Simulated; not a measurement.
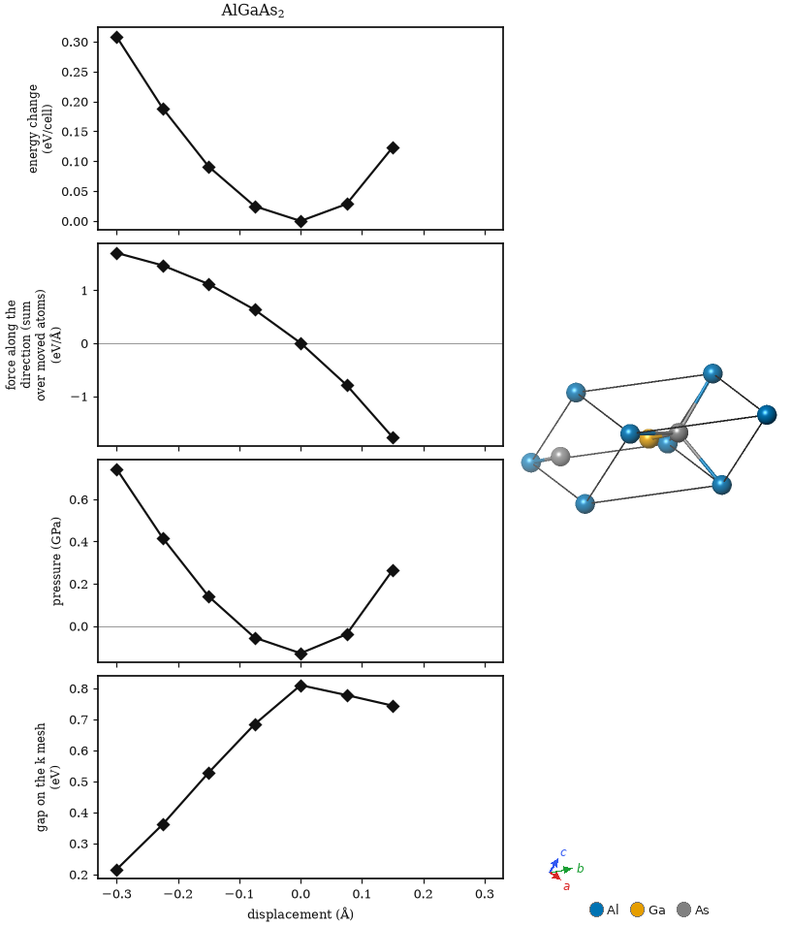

The figure shows the energy change, force along the direction (sum over moved atoms), pressure and gap on the k mesh against displacement for AlGaAs₂, space group R3m (No. 160). The cell is drawn beside the plot.

Structure:
```yaml
crystal:
  lattice:
    - [2.00566, 1.15797, 6.54588]
    - [-2.00566, 1.15797, 6.54588]
    - [0.00000, -2.31594, 6.54588]
  atoms:
    - { symbol: Al, position: [0.99976, 0.99976, 0.99976] }
    - { symbol: Ga, position: [0.50013, 0.50013, 0.50013] }
    - { symbol: As, position: [0.12484, 0.12484, 0.12484] }
    - { symbol: As, position: [0.62527, 0.62527, 0.62527] }
```

Method: one atom of a crystal moved along a line, all else fixed, by plane-wave density functional theory with PAW datasets, free energies less that of the undisturbed cell, pressure positive in compression; scalar-relativistic. Level: PBEsol, no spin polarisation.

wave cutoff 420 eV; k mesh 12×12×12; occupations Gaussian; smearing width 0.05 eV; k shift (0, 0, 0) (mesh steps); start as given; moved atom 1; direction (0, −0.9442, −0.3295) (Cartesian unit vector).

The points at displacement 0.2250 Å, 0.2625 Å and 0.3000 Å are left out of the plot. What values does the calculation give there?

| displacement (Å) | energy change (eV/cell) | force along the direction (sum over moved atoms) (eV/Å) | pressure (GPa) | gap on the k mesh (eV) |
| --- | --- | --- | --- | --- |
| 0.2250 | 0.2997 | −2.98 | 0.837 | 0.712 |
| 0.2625 | 0.4243 | −3.68 | 1.245 | 0.697 |
| 0.3000 | 0.5767 | −4.46 | 1.745 | 0.682 |

Keep in mind: reference crystal is not relaxed.

Run times: 10 of the runs behind this (PBEsol single point; inputs of 4 atoms) took 41 to 82 s of wall time each (median 54 s), on 1 to 2 threads of Arm Neoverse V1 or Intel Xeon Platinum 8488C (Sapphire Rapids). Launch command of the longest: `dft run input.yaml --threads 2 --pin off --max-ram 5120MiB --backend cpu --events-out ev --progress --plain --runs-dir out`. The hosts were shared, so the times are rough. The program was a development build.
